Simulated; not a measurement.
System: SiC, space group P6_3mc (No. 186).

The given structure:
```
CELL_PARAMETERS angstrom
3.07600 0.00000 0.00000
-1.53800 2.66389 0.00000
0.00000 0.00000 5.04800
ATOMIC_POSITIONS crystal
Si 0.33333 0.66667 0.00000
Si 0.66667 0.33333 0.50000
C 0.33333 0.66667 0.38500
C 0.66667 0.33333 0.88500
```

Computed with an electronic-structure code: one atom of a crystal moved along a line, all else fixed, by plane-wave density functional theory with PAW datasets, free energies less that of the undisturbed cell, pressure positive in compression; scalar-relativistic. Level: PBE, no spin polarisation.

```
       setting                              value
   wave cutoff                             420 eV
        k mesh                            12×12×6
   occupations                           Gaussian
smearing width                            0.05 eV
       k shift             (0, 0, 0) (mesh steps)
         start                           as given
    moved atom                                  3
     direction  (1, 0, 0) (Cartesian unit vector)
```

The points at displacement −0.075, −0.025, 0.05 and 0.1 follow from computed ones by symmetry.

What does the calculation give for the energy change, force along the direction (sum over moved atoms), pressure and gap on the k mesh against displacement? The displacement takes the values −0.1000, −0.0750, −0.0500, −0.0250, 0.0000, 0.0125, 0.0250, 0.0375, 0.0500, 0.0625, 0.0750, 0.0875, 0.1000 Å.

The energy rises on both sides of the starting structure, which is therefore the lowest of these points. The energy change is 0.1071 eV/cell at displacement −0.1000 Å and 0.1071 eV/cell at 0.1000 Å; the lowest computed point is at displacement 0.0000 Å (0.0000 eV/cell), in a single well. The force along the direction (sum over moved atoms) falls from 2.15 eV/Å at displacement −0.1000 Å to −2.15 eV/Å at 0.1000 Å, and changes sign near 0.000 Å. The pressure goes from 4.404 GPa at displacement −0.1000 Å to 4.404 GPa at 0.1000 Å, not monotonically, with a low of 3.696 GPa at 0.0000 Å.

| displacement (Å) | energy change (eV/cell) | force along the direction (sum over moved atoms) (eV/Å) | pressure (GPa) | gap on the k mesh (eV) |
| --- | --- | --- | --- | --- |
| −0.1000 | 0.1071 | 2.15 | 4.404 | 2.247 |
| −0.0750 | 0.0601 | 1.61 | 4.093 | 2.281 |
| −0.0500 | 0.0267 | 1.07 | 3.873 | 2.305 |
| −0.0250 | 0.0067 | 0.53 | 3.740 | 2.320 |
| 0.0000 | 0.0000 | 0.00 | 3.696 | 2.325 |
| 0.0125 | 0.0017 | −0.27 | 3.707 | 2.324 |
| 0.0250 | 0.0067 | −0.53 | 3.740 | 2.320 |
| 0.0375 | 0.0150 | −0.80 | 3.795 | 2.314 |
| 0.0500 | 0.0267 | −1.07 | 3.873 | 2.305 |
| 0.0625 | 0.0417 | −1.34 | 3.972 | 2.294 |
| 0.0750 | 0.0601 | −1.61 | 4.093 | 2.281 |
| 0.0875 | 0.0819 | −1.88 | 4.237 | 2.265 |
| 0.1000 | 0.1071 | −2.15 | 4.404 | 2.247 |

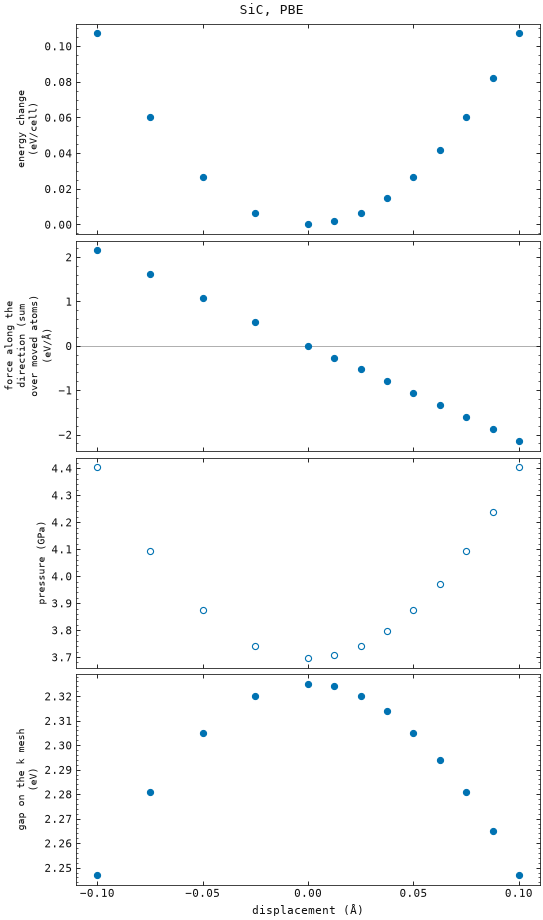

Caveats: reference crystal is not relaxed.

Cost: 9 of the runs behind this (PBE single point; inputs of 4 atoms) needed 2.6 to 15 s of wall time each (median 11 s), on 2 threads of Arm Neoverse V1 or Arm Neoverse V2. Launch command: `dft run input.yaml --threads 2 --pin off --max-ram 5120MiB --backend cpu --events-out ev --progress --plain --runs-dir out`. The hosts were shared with other jobs. The program was a development build.
